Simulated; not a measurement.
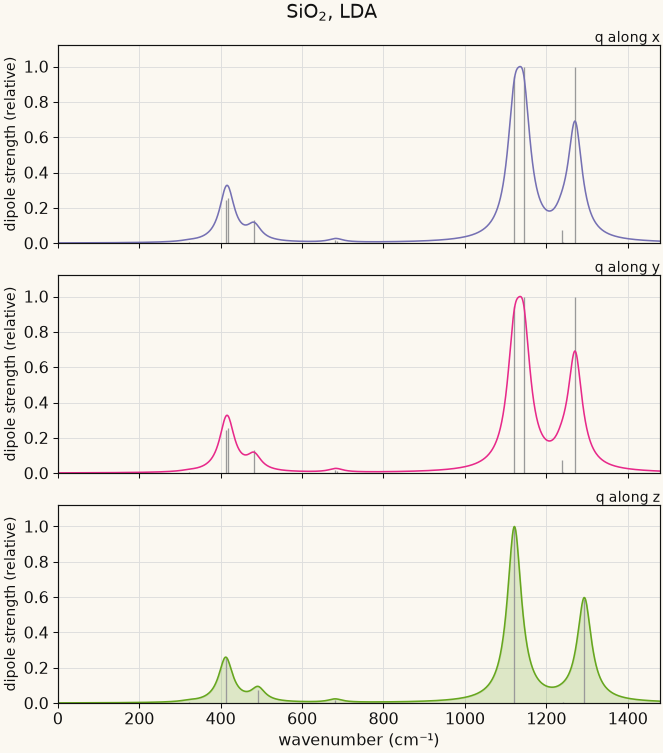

The picture above shows the polar optical modes, transverse and longitudinal, for each direction of approach to the zone centre for SiO₂, space group I4/mmm (No. 139). Lines are broadened by Lorentzians of 42 cm⁻¹ full width; each panel is scaled to its strongest line. Modes with imaginary frequency are left out of the spectrum.

Starting cell:
```xyz
12
Lattice="-4.4553 4.4553 2.6074 4.4553 -4.4553 2.6074 4.4553 4.4553 -2.6074" Properties=species:S:1:pos:R:3 pbc="T T T"
Si    1.5766    1.5766    0.0000
Si   -2.8787    2.8787    2.6074
Si    2.8787   -2.8787    2.6074
Si    2.8787    2.8787    2.6074
O     2.2277    2.2277    1.3037
O     2.2277   -2.2277    1.3037
O    -2.2277    2.2277    1.3037
O     2.2277    2.2277   -1.3037
O     1.8618    0.0000    0.0000
O     0.0000    7.0488    0.0000
O     0.0000    1.8618    0.0000
O     7.0488    0.0000    0.0000
```

Calculation: optical phonons of an insulator on the approach to the zone centre along x, y and z with the field of polar modes, imaginary frequencies are negative; plane waves with PAW datasets. Level: LDA, no spin polarisation.

| setting | value |
| --- | --- |
| wave cutoff | 420 eV |
| k mesh | 6×6×6 |
| occupations | fixed |
| pressure | 0 GPa |

Q: Where do the polar lines stronger than 2 % of the strongest lie for each direction?

A: Along x the polar lines lie at 412.4, 418.5, 482.3, 1121.5, 1144.2, 1238.0, 1270.6 cm⁻¹; along y the polar lines lie at 412.4, 418.5, 482.3, 1121.5, 1144.2, 1238.0, 1270.6 cm⁻¹; along z the polar lines lie at 412.4, 491.9, 1121.5, 1293.3 cm⁻¹.

Run time: the LDA phonon run behind this needed 6.8 min (wall time) on 4 threads of Intel Xeon Platinum 8488C (Sapphire Rapids), with a peak memory of 3.9 GiB. Command: `dft run input.yaml --threads 4 --pin off --max-ram 12288MiB --backend cpu --events-out ev --progress --plain --runs-dir out`. The host was shared with other jobs. The program was a development build.
